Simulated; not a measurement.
# SnSeS (P3m1): single point with PBEsol

Aim: the single point of SnSeS with PBEsol.

Everything below comes from runs of the program. Logs are shortened: lines on timing, memory, paths and dates and some standing lists are left out, and cuts for length are marked.

## (1) The structure

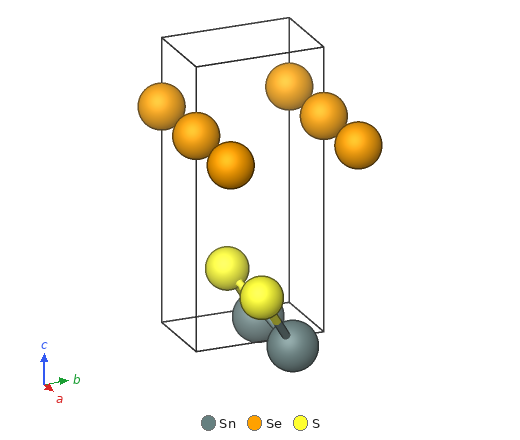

The structure, seen slightly off an axis (tin teal, selenium orange, sulfur yellow).

The cell comes from a database or a generator and needn't be the stable form of this composition.

## (2) Single point, PBEsol

The input, input.yaml:

```yaml
crystal:
  lattice:
    - [3.76020271, 0.0, 0.0]
    - [-1.880101355, 3.2564310702, 0.0]
    - [0.0, 0.0, 6.36402501]
  atoms:
    - { symbol: Sn, position: [0.3333333333, 0.6666666667, 0.00764606] }
    - { symbol: Se, position: [0.0, 0.0, 0.7577104] }
    - { symbol: S, position: [0.6666666667, 0.3333333333, 0.23464454] }
kpoints:
  mp_grid: { grid: [5, 5, 2] }
scf:
  occupations: { method: fermi_dirac, width: 0.03 }
hamiltonian:
  xc: pbesol
  pseudopotentials: { kind: all_electron, lapw: { basis_error: 0.002 } }
output:
  forces: true
  stress: true
  eigenvalues: true
```

Potentials or basis: all-electron LAPW, scalar-relativistic.

Run with:

```sh
> dft run input.yaml --threads 2 --pin off --max-ram 8192MiB --backend cpu --events-out ev --progress --plain --runs-dir out
```

Output:

```text
Warning: RAYON_NUM_THREADS=2 ignored (pool sized by the plan → 2); use --threads N
LAPW: plane waves up to 7.876 Å⁻¹, error target 2.0e-3 eV per atom; small_component_spin mean_spin; S in spheres of 1.205 Å, 14 of its electrons in bands, Dirac shells []; Se in spheres of 1.288 Å, 24 of its electrons in bands, Dirac shells []; Sn in spheres of 1.403 Å, 22 of its electrons in bands, Dirac shells [] (how accurate: hamiltonian.pseudopotentials.lapw.basis_error, Limitations)
Engine: dft, aarch64-unknown-linux-gnu
Pseudopotentials: kind: all_electron
Pseudopotential: Sn, LAPW, valence charge 22, lapw/all_electron/scalar/gaussian/Sn, Koelling and Harmon's equation, gaussian nucleus
Pseudopotential: Se, LAPW, valence charge 24, lapw/all_electron/scalar/gaussian/Se, Koelling and Harmon's equation, gaussian nucleus
Pseudopotential: S, LAPW, valence charge 14, lapw/all_electron/scalar/gaussian/S, Koelling and Harmon's equation, gaussian nucleus
Functional definition: PBEsol
  exchange = pbesol_x
  correlation = pbesol_c
Crystal: 3 atoms, lattice volume = 77.926 Å³
Basis set: ecut = 236.34512210282594 eV, 651 PW (Γ), exchange–correlation at level 2
Bands: 36, of which v1, the nominal top of the filled ones, is band 30 counted from 1 (29 counted from 0)
Symmetry: 6 space group operations
Space group: P3m1 (ITA 156), of the structure as read, at distance tolerance 4.3e-5 Å
k-points: 10 of 50 (time reversal used)
Non-local potential: Sn, projectors of the file, none
Non-local potential: Se, projectors of the file, none
Non-local potential: S, projectors of the file, none
Initial density: superposition of atomic densities (chi_scale 0.1, normalization cell, long waves kept (reshape's long-wave potential 0.19 eV rms))
Initial wavefunctions: plane waves of lowest kinetic energy (no species holds an atomic orbital)
Functional: x = pbesol(κ = 0.804, μ = 0.12345679012345678), c = pbesol(β = 0.046)
iter 1 solved again at ethr=1.77e-3 eV; its pass at ethr=1.00e-1 eV (dr2=1.06e0 eV) is discarded
SCF iter   1: F=—  HF=-244942.825354 eV  |F-HF|=—  |Δ(HF+E_count)|=         —  Δρ=2.91e-2  dr2=1.06e0  ethr=1.77e-3  ⟨swp⟩=2.0  Hψ=2369  notcnv=0
preconditioner: auto → Resta (q_TF=auto, 2.612 Å⁻¹)  ε∞=2.7  [insulator: Δε(μ)=1.382 eV  Ē_g=16.404 eV  σ=0.030 eV  W_gap=1.00  n_scr=22 (ndim 8)  ℏωp=21.4 eV  f_vac=0.178  D(μ)=0.00/eV (n_scr^D=0)  ε∞_Penn≈2.7]
SCF iter   2: F=—  HF=-244942.458400 eV  |F-HF|=—  |Δ(HF+E_count)|=   3.67e-1  Δρ=1.21e-2  dr2=1.42e-1  ethr=1.77e-3  ⟨swp⟩=2.8  Hψ=1127  notcnv=0
SCF iter   3: F=—  HF=-244942.432233 eV  |F-HF|=—  |Δ(HF+E_count)|=   2.62e-2  Δρ=6.11e-3  dr2=3.74e-2  ethr=2.36e-4  ⟨swp⟩=2.0  Hψ=1110  notcnv=0
iter 4 solved again at ethr=3.01e-6 eV; its pass at ethr=6.23e-5 eV (dr2=1.80e-3 eV) is discarded
SCF iter   4: F=—  HF=-244942.429257 eV  |F-HF|=—  |Δ(HF+E_count)|=         —  Δρ=1.25e-3  dr2=1.80e-3  ethr=3.01e-6  ⟨swp⟩=2.0  Hψ=1843  notcnv=0
the basis was enlarged: its passes take 44.1 KiB over the memory plan, 2 of 2 planned eigensolver slots
SCF iter   5: F=—  HF=-244942.429515 eV  |F-HF|=—  |Δ(HF+E_count)|=   2.58e-4  Δρ=3.02e-4  dr2=1.14e-4  ethr=3.00e-6  ⟨swp⟩=2.1  Hψ=1053  notcnv=0
SCF iter   6: F=—  HF=-244942.429596 eV  |F-HF|=—  |Δ(HF+E_count)|=   8.12e-5  Δρ=1.36e-4  dr2=2.41e-5  ethr=1.91e-7  ⟨swp⟩=3.0  Hψ=1078  notcnv=0
SCF iter   7: F=—  HF=-244942.429607 eV  |F-HF|=—  |Δ(HF+E_count)|=   1.10e-5  Δρ=5.83e-5  dr2=3.73e-6  ethr=4.02e-8  ⟨swp⟩=3.0  Hψ=1069  notcnv=0
SCF iter   8: F=—  HF=-244942.429613 eV  |F-HF|=—  |Δ(HF+E_count)|=   6.23e-6  Δρ=1.93e-5  dr2=4.62e-7  ethr=6.22e-9  ⟨swp⟩=3.0  Hψ=1096  notcnv=0
SCF iter   9: F=-244942.429615 eV  HF=-244942.429615 eV  |F-HF|=9.04e-8  |Δ(HF+E_count)|=   1.31e-6  Δρ=5.41e-6  dr2=4.33e-8  ethr=7.69e-10  ⟨swp⟩=3.0  Hψ=1120  notcnv=0
SCF 1 converged in 9 iterations: F = -244942.429615 eV  dr2 = 4.33e-8
the search or the solves at the SCF's close seem to have found levels that the self-consistency loop had missed (the run counts 1). By its estimate they hold under 1e-12 electrons; where the run keeps them, the occupations were computed again with them
SCF converged after 9 iterations
Free energy (F): -244942.429615 eV
Harris-Foulkes:  -244942.429615 eV  (|F-HF|=9.04e-8)
Internal energy: -244942.429615 eV  (E = F + TS)
E sigma→0 (E₀):  -244942.429615 eV
Fermi energy:    8.327241 eV
--- Per-component energies (eV) ---
  E_band       = -3650.101801
  E_kinetic    = 255221.283032
  E_xc         = -7452.961165
  E_electrostatic = -492710.751482  (all electrons and nuclei)
  E_smearing   = -0.000000  (= −TS)
  E_closure    = 0.000000  (closes the sum)
  E_atoms      = -244928.928198  (free atoms, spherical and without spin; not in F)
  Σ components = -244942.429615   (vs F -244942.429615, Δ=0.00e0)
  Basis errors (estimates in eV, not in F): energy 6.7e-4 per atom: plane waves 6.0e-4 (3.5e-4 summed), levels above the bands 6.0e-119, relativity 5.4e-8, radial functions 6.4e-5, core shells 4.1e-8; eigenvalues (radial functions only) 2.3e-6; not estimated: angular momenta, meshes, grids; target (lapw.basis_error) 2.0e-3; muffin-tin radii S 1.205 Å, Se 1.288 Å, Sn 1.403 Å
--- Forces (eV/Å), atoms counted from 1 ---
  atom   1  Sn     0.00000000     0.00000000    -0.01518345
  atom   2  Se    -0.00000000     0.00000000    -0.02542233
  atom   3  S      0.00000000    -0.00000000     0.04058729
  max |Σ_I F_I| component: 1.85e-5 eV/Å
--- Stress (GPa, compression-positive) ---
       -0.774075      -0.000000       0.000000
        0.000000      -0.774075      -0.000000
        0.000000      -0.000000      -0.377332
  P = ⅓ Tr σ = -0.6418 GPa (-6.418 kbar)
--- Band table (eV; the first three rows and the last of 10) ---
  k-point 0: bands = ["-198.6864", "-196.5467", "-141.6223", "-141.6223", "-141.5674", "-138.3594", "-138.3594", "-138.3349", "-121.0594", "-76.9002", "-76.9002", "-76.8988", "-38.7996", "-38.7996", "-38.7815", "-38.7815", "-38.7740", "-13.2731", "-13.2731", "-13.2386", "-13.2187", "-13.2187", "-5.9201", "-4.1957", "2.0562", "6.8473", "6.8473", "7.4641", "7.7355", "7.7355", "9.0499", "10.9671", "12.6146", "12.6146", "15.7225", "16.8094"]
  k-point 1: bands = ["-198.6864", "-196.5467", "-141.6223", "-141.6223", "-141.5674", "-138.3594", "-138.3594", "-138.3349", "-121.0594", "-76.9002", "-76.9002", "-76.8988", "-38.7997", "-38.7997", "-38.7815", "-38.7815", "-38.7740", "-13.2731", "-13.2731", "-13.2386", "-13.2187", "-13.2187", "-5.8251", "-4.3937", "2.6859", "5.9879", "6.8326", "6.8326", "7.7813", "7.7813", "10.0789", "10.9934", "12.4621", "12.4621", "16.0964", "16.4587"]
  k-point 2: bands = ["-198.6864", "-196.5467", "-141.6223", "-141.6223", "-141.5674", "-138.3594", "-138.3594", "-138.3349", "-121.0594", "-76.9003", "-76.9002", "-76.8988", "-38.7996", "-38.7994", "-38.7816", "-38.7815", "-38.7738", "-13.2930", "-13.2596", "-13.2317", "-13.2219", "-13.2147", "-5.5173", "-3.9423", "1.9893", "4.8465", "6.0666", "6.1189", "7.4619", "7.7201", "10.0744", "11.7212", "13.1230", "13.2688", "14.9115", "16.2206"]
  k-point 9: bands = ["-198.6864", "-196.5467", "-141.6223", "-141.6223", "-141.5674", "-138.3594", "-138.3594", "-138.3349", "-121.0594", "-76.9005", "-76.9003", "-76.8987", "-38.7994", "-38.7990", "-38.7817", "-38.7816", "-38.7736", "-13.3165", "-13.2697", "-13.2329", "-13.2018", "-13.1976", "-3.9764", "-3.6681", "0.6170", "3.4218", "4.1758", "4.9712", "7.0747", "7.3066", "9.8146", "12.7248", "12.9716", "13.8533", "14.9269", "16.1365"]
```

It took 6.1 s on 2 threads of Arm Neoverse V1, shared host; peak memory 0.29 GiB.

What came out:

```yaml
Free_energy: -244942.4296 eV
Pressure: -0.6 GPa
Largest_force: 0.041 eV/Å
Band_gap_on_the_k_mesh: 1.11 eV, indirect (least direct gap 1.31 eV)
```

Forces in eV/Å, atoms in the order of the input:
```
Sn   0.000  0.000 -0.015
Se   0.000  0.000 -0.025
S    0.000  0.000  0.041
```

Stress tensor (GPa, compression positive):
```
-0.77  0.00  0.00
 0.00 -0.77  0.00
 0.00  0.00 -0.38
```

Caveat: the k mesh is coarse (spacing up to 0.49 Å⁻¹), so the values aren't converged; spin-orbit coupling is left out, which moves the levels of the heavy elements; an odd mesh through Γ misses points on the zone boundary, where band edges often lie; this functional lacks dispersion, which binds the layers, so pressure and spacing across them come out too large.
